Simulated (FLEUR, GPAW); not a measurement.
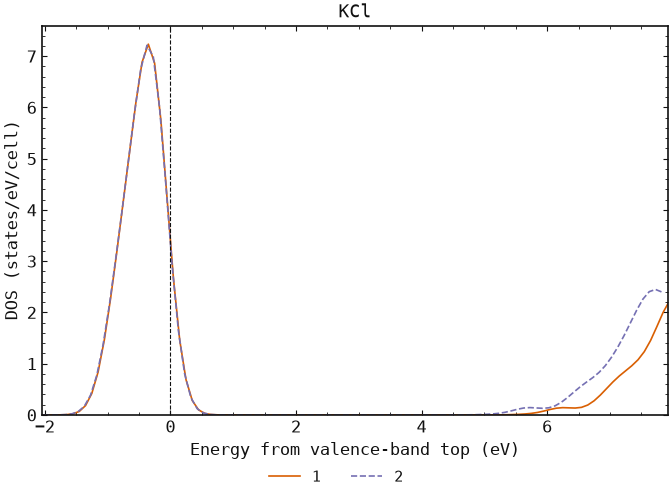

Total densities of states of rocksalt KCl, space group Fm-3m, 2 atoms in the primitive cell (cubic a = 6.293 Å), by two methods on the same cell. The DOS curves are built from the levels of the k mesh with Gaussians 0.55 eV wide, which also blur the band edges; ripples of that width can come from the mesh. Each is counted from its own valence-band top.

### Which curve is which? The methods: BP86 (GPAW), r2SCAN (FLEUR).

1 is r2SCAN (FLEUR); 2 is BP86 (GPAW). r2SCAN (FLEUR) gives a gap of 5.70 eV and BP86 (GPAW) gives a gap of 5.17 eV.

Settings. r2SCAN (FLEUR): all-electron, no spin polarisation, no spin-orbit coupling, 7×7×7 k mesh, Fermi-Dirac smearing of 0.05 eV (FLEUR MaX-R8.1 (later development tree)). BP86 (GPAW): PAW data sets generated in the run's folder for this functional, no spin polarisation, no spin-orbit coupling, 7×7×7 k mesh, 600 eV cutoff, Fermi-Dirac smearing of 0.05 eV (GPAW 26.7.0).

Gaps are the smallest over all k points computed. The two runs differ in program as well. LDA, GGA and most meta-GGA functionals understate gaps. r2SCAN (FLEUR): the meta-GGA is that of a development version, with a GGA for the radial functions and cores and without core tails.

Wall-clock times with 2 atoms in the input: BP86 band structure in GPAW, 76 s on one thread of Arm Neoverse V1. The times give a sense of scale. The hosts were shared with other jobs, which can slow a run.
